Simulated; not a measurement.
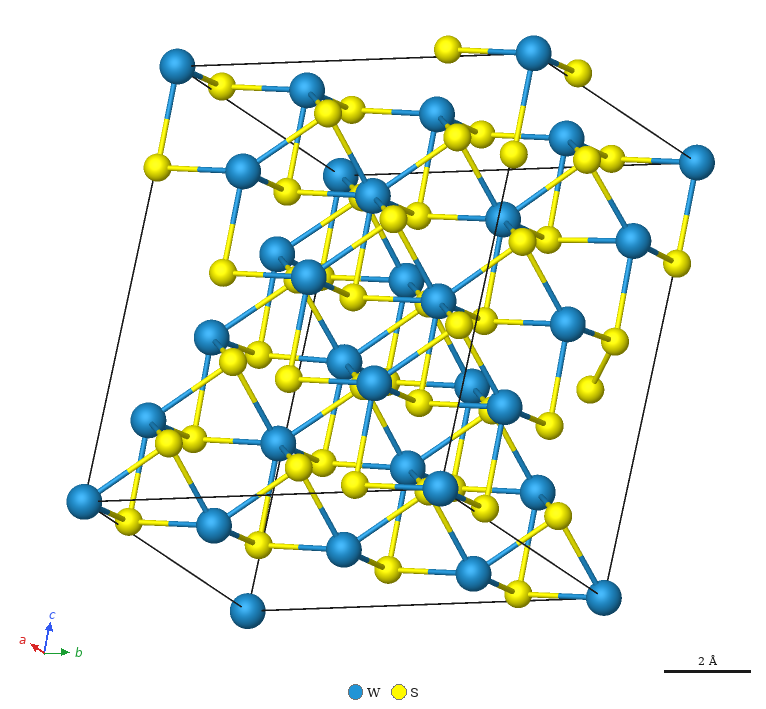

Ball-and-stick representation of a periodic structure, projected from a general direction. Atoms at the boundary of the simulation cell (the box) are drawn once for each face, edge or corner they touch. Cell: a = 10.491 Å, b = 10.491 Å, c = 10.491 Å, α = 74.85°, β = 74.85°, γ = 74.85°.

This is W16S33. Atoms per cell: 49 (16 W, 33 S). Around each W lie six S in a trigonal prismatic arrangement at about 2.4 Å. Some metal-metal contacts may not be counted. The contacts within bonding distance build W16S33 layers parallel to (111).

Starting structure: a structure listed in the Materials Project, repeated into a supercell with a point defect put in. The atoms were relaxed in a fixed cell with DFT PBE, scalar-relativistic, plane waves, PAW.

Run time: a run of the PBE relaxation behind this (49 atoms in its input) took 5.5 min on 4 threads of Arm Neoverse V2, with a peak memory of 3.7 GiB. The host was shared, and the program was a development build.
